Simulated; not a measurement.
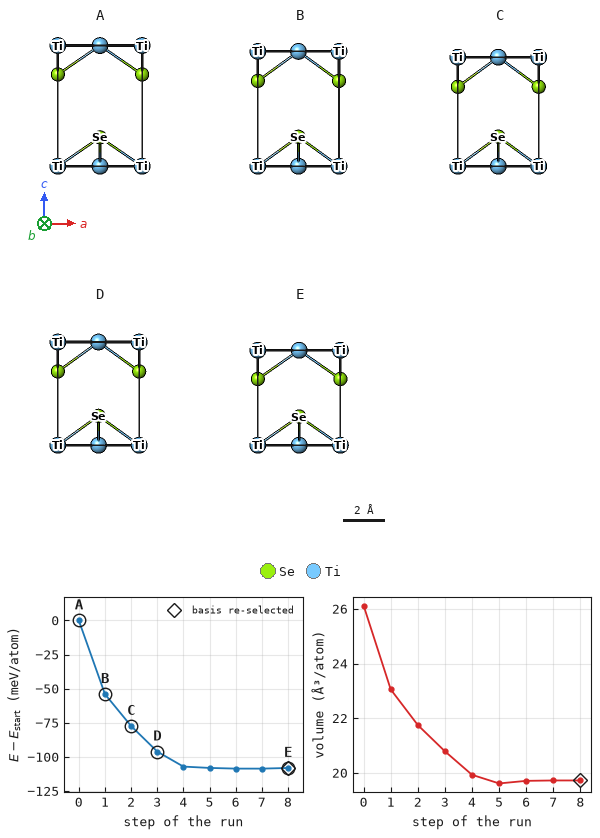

Frames of a relaxation of solid TiSe (set up in P4/nmm), marked on the history of the run. Style: ball-and-stick. Shown: the cell of the calculation, along the b axis.

The run lets cell and atoms move.

Theory: Kohn-Sham DFT of a periodic cell, PBEsol with D3(BJ), built-in PAW.

Input
```yaml
crystal:
  lattice:
    - [4.178357, 0.0, 0.0]
    - [0.0, 4.178357, 0.0]
    - [0.0, 0.0, 5.984423]
  atoms:
    - { symbol: Se, position: [0.0, 0.5, 0.760556] }
    - { symbol: Se, position: [0.5, 0.0, 0.239444] }
    - { symbol: Ti, position: [0.0, 0.0, 0.0] }
    - { symbol: Ti, position: [0.5, 0.5, 0.0] }
hamiltonian:
  xc: pbesol
  pseudopotentials: { kind: paw }
  dispersion: d3bj
kpoints:
  mp_grid: { grid: [7, 7, 5] }
scf:
  occupations: { method: fermi_dirac, width: 0.05 }
output:
  forces: true
  stress: true
  eigenvalues: true
relax:
  f_tol: 0.01
  max_steps: 40
  cell: { stress_tol: 0.05 }
```

Launched with:
```bash
dft run input.yaml --threads 2 --pin off --max-ram 5632MiB --backend cpu --events-out ev --progress --plain --runs-dir out
```

Describe the path.

Answer. The energy falls by 108 meV per atom in 7 accepted moves (8 points after the start). Largest force component: 0.32 eV/Å at the start, 0.00088 eV/Å at the end. The pressure goes from −4.97 to 0.00 GPa. The SCF was repeated once at an unchanged geometry on a basis and grid sized afresh for the cell, which shifted the energy by 0.5 meV per atom at most. The largest moves relative to the cell, 0.30 Å, are those of Se atoms. Ti stays in place. Cell: a = b 4.178 → 4.093 Å (−2.0 %), c 5.984 → 4.709 Å (−21.3 %). Volume −24.5 %. Near-neighbour distances that change, for instance: Ti–Ti 2.955 → 2.894 Å, Se–Ti 2.533 → 2.494 Å. The space group stays P4/nmm (No. 129). Energy changes below include the shifts from bases selected anew. From step 0 to 1: Se atoms move most (0.10 Å), volume −11.7 %, energy −54.0 meV per atom. From step 1 to 2: Se atoms move most (0.08 Å), volume −5.7 %, energy −23.3 meV per atom. From step 2 to 3: Se atoms move most (0.07 Å), volume −4.4 %, energy −18.7 meV per atom. From step 3 to 8: Se atoms move most (0.08 Å), volume −5.1 %, energy −12.0 meV per atom.

```
step  E − E(0), meV/atom  largest force component, eV/Å  pressure, GPa  volume, Å³/atom                      note
   0                0.00                         0.3228          -4.97           26.120                          
   1              -53.98                         0.2411          -0.32           23.054                          
   2              -77.33                         0.1859           0.13           21.750                          
   3              -96.04                         0.1275           0.21           20.791                          
   4             -107.04                         0.1042           0.52           19.931                          
   5             -108.02                         0.1334          -0.27           19.615                          
   6             -108.52                         0.0138           0.00           19.710                          
   7             -108.53                         0.0010           0.00           19.724                          
   8             -108.05                         0.0009           0.00           19.724  same geometry, new basis
```

The PBEsol+D3(BJ) cell relaxation behind this (4 atoms in its input) took 47 s of wall time on 2 threads of AMD EPYC 7R43 (Zen 3), with a peak memory of 0.5 GiB. The host was shared with other jobs. The program was a development build.
